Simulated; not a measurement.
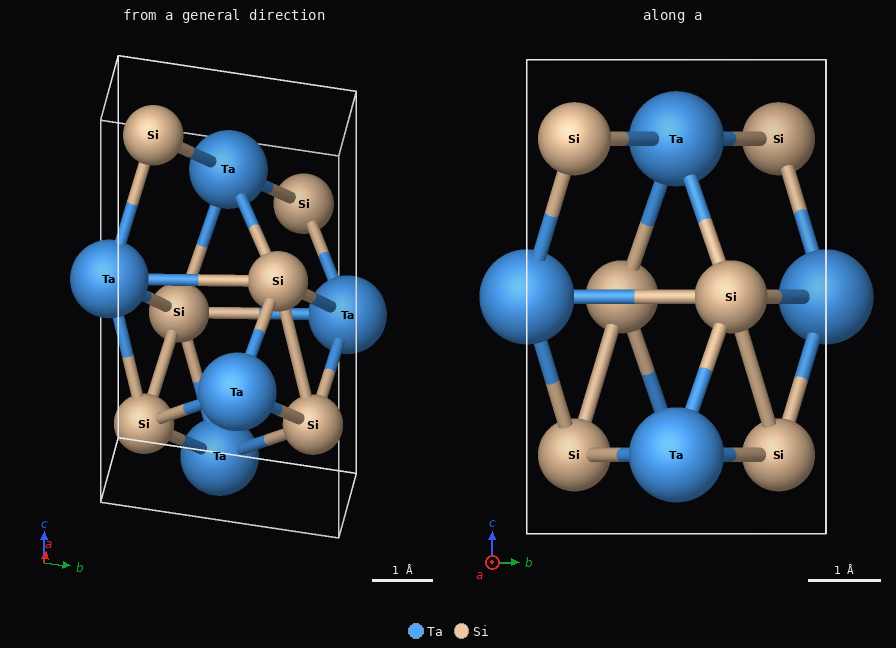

An orthographic ball-and-stick view of the structure, from a general direction and along the a axis. The edges of the conventional unit cell are marked.

Edges and angles: a = 4.806 Å, b = 4.806 Å, c = 6.597 Å, α = 90.00°, β = 90.00°, γ = 120.00°.

Sticks join Si–Si up to 2.65 Å, Si–Ta up to 3.30 Å (cut-off distances).

**Formula?**

TaSi2. The cell holds 3 Ta, 6 Si, counting shared atoms by their share.

**Which space group does it belong to?**

P6_222 (No. 180), with Ta on 3d and Si on 6j.

It goes back to a structure based on an entry of the Crystallography Open Database. Earlier steps of the study, as a rule a relaxation of our own, may have changed the cell and positions, so they can lie some per cent off the listed ones. It was run through an electronic-structure code as a DFT input.

Cost: the PBE single point behind this (9 atoms in its input) took 37 s of wall time on one thread of Intel Xeon at 2.5 GHz (Skylake/Cascade Lake), with a peak memory of 0.49 GiB. The host was shared, so the time is rough. The program was a development build.
